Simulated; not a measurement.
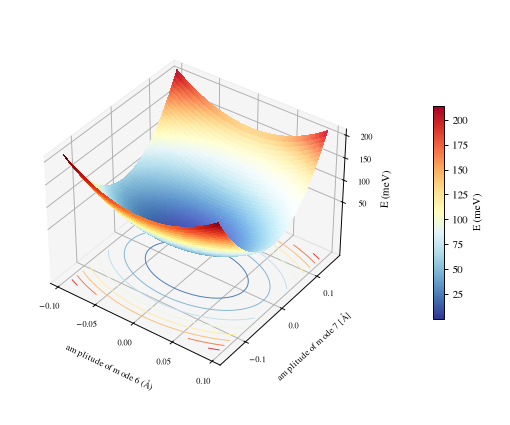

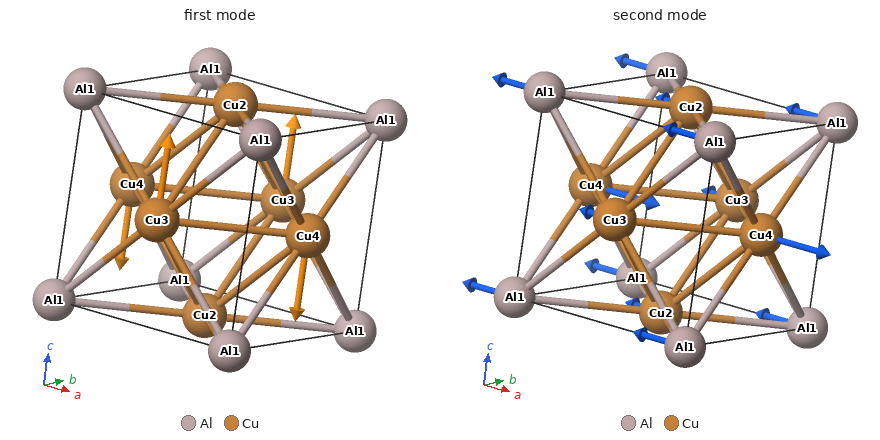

Energy landscape of AlCu₃ (Pm-3m, No. 221; 4 atoms in the cell). The energy is mapped over two normal modes frozen in (zone-centre modes of the 4-atom cell of this scan). The first coordinate is: amplitude of mode 6 (168 cm⁻¹), largest displacement; the second: amplitude of mode 7 (203 cm⁻¹), largest displacement. Nothing is relaxed (the cell and all other modes fixed). The grid has 7 × 7 points; 16 points were computed and 33 follow by symmetry. Points are written as (first, second). All energies are given in meV per cell relative to the lowest grid point. Theory: DFT LDA, scalar-relativistic, plane waves, PAW. Settings: cutoff 520 eV, k-mesh 12×12×12, gaussian smearing 0.15 eV, no spin polarisation.

Drawn: a relief with its contours projected below. Between grid points the surface is interpolated. The second picture is the structure at the lowest point

Q: Describe this landscape.

A: The lowest grid point is at (0.000 Å, 0.000 Å). No other kind of well shows on this grid. The highest grid point, (−0.096 Å, −0.146 Å), lies 214 meV above the lowest.

Grid values (meV):

```
second ↓, first →  −0.096  −0.064  −0.032  0.000  0.032  0.064  0.096
            0.146     214     179     158    151    158    179    214
            0.097     128      94      73     67     73     94    128
            0.049      78      44      23     17     23     44     78
            0.000      61      27       7      0      7     27     61
           −0.049      78      44      23     17     23     44     78
           −0.097     128      94      73     67     73     94    128
           −0.146     214     179     158    151    158    179    214
```

The whole map (16 points run) took 14 min on 2 threads of Arm Neoverse V1, on a shared host.

PAW datasets: the set soft_1.
